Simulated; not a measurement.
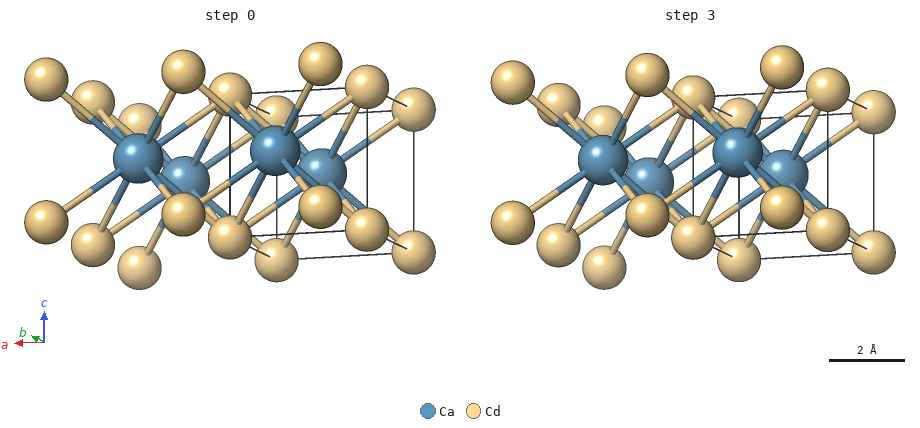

The structure of crystalline CaCd (a generated structure, set up in Pm-3m) before (left) and after (right) a relaxation, at one scale.

The picture is a ball-and-stick view of the cell of the calculation, repeated 2 × 2 × 1 with one cell outlined, seen from a free direction.

Case: Sr → Ca on all its sites, cell and atoms relaxed.

Method: DFT r2SCAN, scalar-relativistic, plane waves, PAW.

The input:
```yaml
crystal:
  lattice:
    - [3.8852916652, 0.0, 0.0]
    - [0.0, 3.8852916652, 0.0]
    - [0.0, 0.0, 3.8852916652]
  atoms:
    - { symbol: Ca, position: [0.5, 0.5, 0.5] }
    - { symbol: Cd, position: [0.0, 0.0, 0.0] }
basis:
  ecutwfc: 500
kpoints:
  mp_grid: { grid: [12, 12, 12] }
hamiltonian:
  xc: r2scan
scf:
  occupations: { method: gaussian, width: 0.1 }
output:
  forces: true
  stress: true
  eigenvalues: true
relax:
  adjacent_minimum: "off"
  f_tol: 0.01
  max_steps: 60
  cell: { stress_tol: 0.1 }
```

Run as
```bash
dft run input.yaml --threads 1 --pin off --max-ram 2560MiB --backend cpu --events-out ev --progress --plain --runs-dir out
```

### Summarise the run.

Over 2 accepted moves (3 points after the start) the energy falls by 7.9 meV per atom. All forces vanish by symmetry, so only the cell relaxes. The pressure goes from −1.61 to 0.03 GPa. The SCF was repeated once at an unchanged geometry on a basis and grid sized afresh for the cell, which shifted the energy by 0.4 meV per atom at most. No atom moves by more than 0.005 Å relative to the cell. Cell: a = b = c 3.885 → 3.817 Å (−1.8 %). Volume −5.2 %. Near-neighbour distances that change, for instance: Ca1–Cd2 3.365 → 3.305 Å. The space group stays Pm-3m (No. 221).

The r2SCAN cell relaxation behind this (2 atoms in its input) took 40 s (wall time) on one thread of Arm Neoverse V2, with a peak memory of 0.51 GiB. The host was shared, so the time is rough. The program was a development build.
